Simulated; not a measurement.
# Calculations on NbRu

### Relaxation

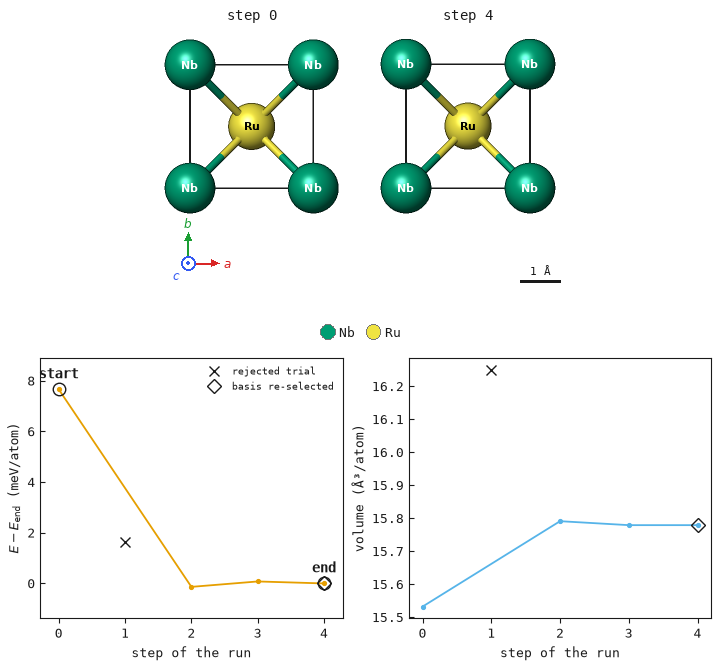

First and last geometry of a relaxation of solid NbRu (set up in Pm-3m), with the history of the run. A ball-and-stick model of the cell of the calculation, seen along the c axis.

Case: relaxed at 3 GPa.

Level of theory: DFT PBE, scalar-relativistic, plane waves, PAW. (plane-wave cutoff 420 eV; k-point mesh 14 × 14 × 14; occupations gaussian; smearing width 0.1 eV; target pressure 3 GPa; no spin polarisation; cell and atoms relaxed; force threshold 0.008 eV/Å; at most 50 steps)

Q: Read the history and describe the run.

A: It converged. After 2 accepted moves (4 points after the start) the energy has fallen by 7.7 meV per atom. With the target pressure of 3 GPa, the enthalpy E + pV changes by −3.0 meV per atom. All forces vanish by symmetry, so only the cell relaxes. The pressure goes from 7.00 to 2.99 GPa. The line search rejected the trial step at point 1 of the run, counted from 0. The SCF was repeated once at an unchanged geometry on a basis and grid sized afresh for the cell, which shifted the energy by 0.1 meV per atom at most. The atoms keep their places relative to the cell (all moves are under 0.005 Å). The volume changes by +1.6 %, with a = b = c 3.144 → 3.160 Å (+0.5 %). Near-neighbour distances that change, for instance: Nb–Nb 3.144 → 3.160 Å, Nb–Ru 2.722 → 2.737 Å. The space group stays Pm-3m (No. 221). The run took of the order of 30 core-seconds on a shared host.

### Relaxation

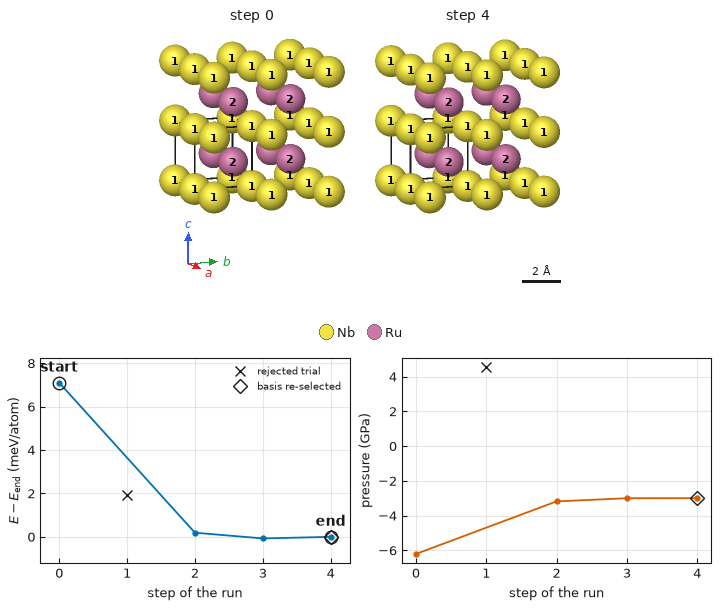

First and last geometry of a relaxation of a crystal of NbRu (set up in Pm-3m), with the history of the run. Style: spheres-only. Shown: the cell of the calculation, repeated 2 × 2 × 2 with one cell outlined, slightly off an axis.

Case: relaxed at -3 GPa.

Level of theory: DFT PBE, scalar-relativistic, plane waves, PAW. (plane-wave cutoff 420 eV; k-point mesh 14 × 14 × 14; occupations gaussian; smearing width 0.1 eV; target pressure -3 GPa; no spin polarisation; cell and atoms relaxed; force threshold 0.008 eV/Å; at most 50 steps)

Question: Did the run converge, and what did it change?

Answer: It converged. After 2 accepted moves (4 points after the start) the energy has fallen by 7.1 meV per atom. With the target pressure of -3 GPa, the enthalpy E + pV changes by −2.5 meV per atom. All forces vanish by symmetry, so only the cell relaxes. Pressure: −6.20 GPa at the start and −2.99 GPa at the end. The line search rejected the trial step at point 1 of the run, counted from 0. The SCF was repeated once at an unchanged geometry on a basis and grid sized afresh for the cell, which shifted the energy by 0.1 meV per atom at most. No atom moves by more than 0.005 Å relative to the cell. The volume changes by −1.5 %, with a = b = c 3.203 → 3.187 Å (−0.5 %). Some distances before and after: Nb1–Nb1 3.203 → 3.187 Å, Nb1–Ru2 2.774 → 2.760 Å. The space group stays Pm-3m (No. 221). The run took roughly 40 core-seconds on a shared host.

### A change

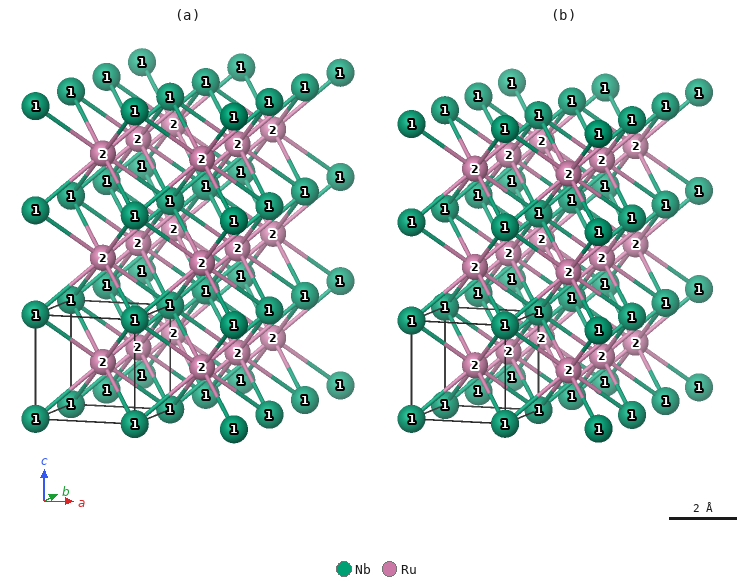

Left: solid NbRu (set up in Pm-3m). Right: the same structure after one change, at the same scale. A ball-and-stick model of the cell of the calculation, repeated 2 × 3 × 3 with one cell outlined, seen slightly off an axis.

All numbers below come from an electronic-structure code, DFT PBE, scalar-relativistic, plane waves, PAW. (plane-wave cutoff 420 eV; k-point mesh 14 × 14 × 14; occupations gaussian; smearing width 0.1 eV; no spin polarisation)

The crystal is put under a hydrostatic pressure of 60 GPa. Cell and atoms are relaxed at that pressure.

**How do the computed properties respond?**

Cell: a = b = c 3.173 → 2.992 Å (−5.7 %). Volume −16.2 %. No atom moves by more than 0.005 Å relative to the cell. Some distances before and after: Nb–Ru 2.748 → 2.591 Å. The space group stays Pm-3m (No. 221). Energy change: +415 meV per atom. Pressure: 0.0 GPa before, 60.0 GPa after.

### Series

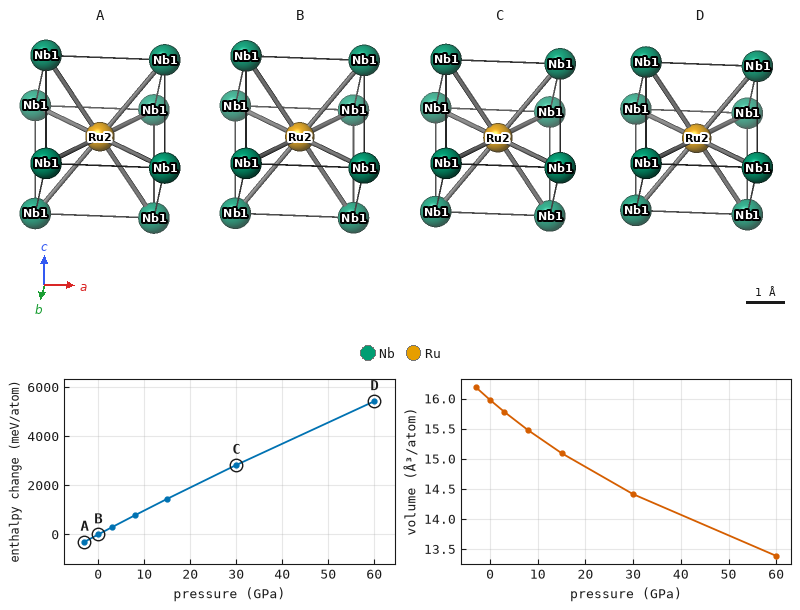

Members of a series of calculations on crystalline NbRu (set up in Pm-3m), marked on the first curve. A ball-and-stick model of the cell of the calculation, seen from a free direction.

Level of theory: DFT PBE, scalar-relativistic, plane waves, PAW. Set-up: plane-wave cutoff 420 eV; k-point mesh 14 × 14 × 14; occupations gaussian; smearing width 0.1 eV; no spin polarisation.

How does the crystal respond to pressure?

Answer. The structure is relaxed at several pressures. A (pressure −3.0 GPa): enthalpy change −301 meV/atom, volume 16.19 Å³ per atom. B (pressure 0.0 GPa): enthalpy change 0.0 meV/atom, volume 15.98 Å³ per atom. C (pressure 30.0 GPa): enthalpy change 2832 meV/atom, volume 14.41 Å³ per atom. D (pressure 60.0 GPa): enthalpy change 5428 meV/atom, volume 13.39 Å³ per atom. The rest compares A with D. The drawn cell changes as follows: a = b = c 3.187 → 2.992 Å (−6.1 %); the volume changes by −17.3 %. Among the bonded contacts that change: Nb–Ru 2.760 → 2.591 Å.
